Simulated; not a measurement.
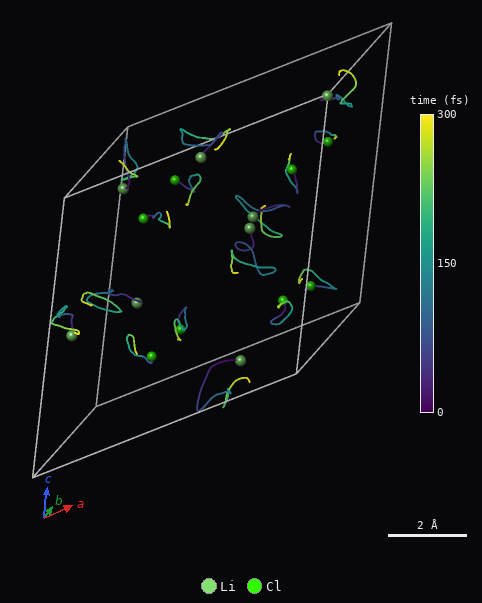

A Born-Oppenheimer molecular dynamics run of a 16-atom cell of LiCl, 300 fs long. It starts from the last geometry of an earlier run, with fresh velocities. Lines trace each atom's path, coloured by time; spheres stand at the starting positions. Seen slightly off an axis in the reduced simulation cell.

All numbers below come from DFT PBE, scalar-relativistic, plane waves, PAW. Set-up: plane-wave cutoff 420 eV; k-point mesh 2 × 2 × 2; Fermi-Dirac smearing 0.16 eV; low-accuracy preset; volume 1.15 times that of the reference cell; Langevin thermostat (NVT); set temperature 1080 K; time step 1 fs; friction 0.01 per fs.

### What do the traces tell about the motion?

In the second half of the run the atoms are, in the root-mean-square, this far from where they began (common drift taken out): Li 0.84 Å, Cl 0.55 Å. Against the typical shortest distance between atoms in the first frame, about 2.2 Å these are large excursions, but over 300 fs one can't yet tell strong vibration from the start of diffusion. Over the second half the temperature averages 1050 K (spread ±173 K). The potential energy in the second half lies on average 33.3 meV per atom below the first frame.

Limits of the set-up: the program's low-accuracy preset was used.

Run time: the PBE dynamics run behind this (16 atoms in its input) took 10 min on one thread (processor not recorded). The command was `dft run input.yaml --threads 1 --pin off --max-ram 3072MiB --backend cpu --events-out ev --progress --plain --runs-dir out`. The program was a development build.
